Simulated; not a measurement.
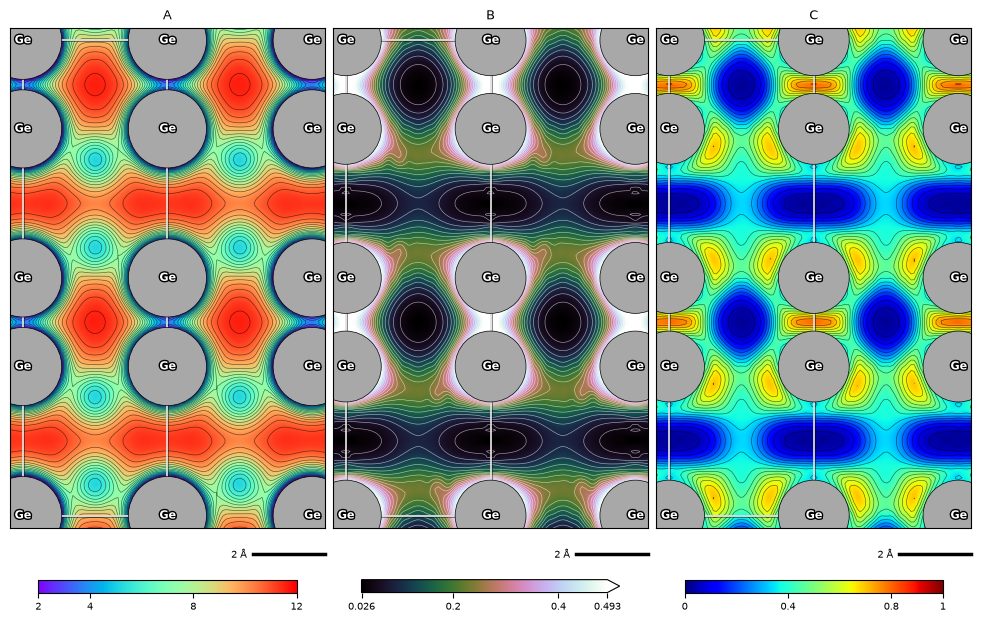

Ge: 3 fields on the (100) plane of the conventional cell, with unlabelled colour scales. Grey discs cover the atomic cores.

Space group P6₃/mmc; a cell that goes back to a database of computed crystals (as listed there, or changed since), not necessarily the ambient phase.

All numbers below come from Kohn-Sham DFT of a periodic cell, r2SCAN, built-in PAW.

```
Ge
1.0
     4.00374    0.00000    0.00000
    -2.00187    3.46734    0.00000
     0.00000    0.00000   13.14511
Ge
8
Direct
  0.33333 0.66667 0.15588
  0.66667 0.33333 0.84412
  0.66667 0.33333 0.65588
  0.33333 0.66667 0.34412
  0.00000 0.00000 0.09319
  0.00000 0.00000 0.90681
  0.00000 0.00000 0.59319
  0.00000 0.00000 0.40681
```

### The panels show electron localisation function, electrostatic potential energy of an electron and valence pseudo-density in some order. Assign them.

Panel A: electrostatic potential energy of an electron (low next to the atoms, rising into the space between them). Panel B: valence pseudo-density. Panel C: electron localisation function. From the grid: Ge–Ge (2.45 Å): ρ at the midpoint is about 0.53 e/Å³; the ELF peaks at about 0.80 between the atoms (a covalent bond).

Run time: the r2SCAN cell relaxation behind this (8 atoms in its input) took 18 s on 4 threads of Intel Xeon 6975P-C (Granite Rapids), with a peak memory of 1.1 GiB. Launch command: `dft run input.yaml --threads 4 --pin off --max-ram 11264MiB --backend cpu --events-out ev --progress --plain --runs-dir out`. The host was shared, so the time is rough. The program was a development build.
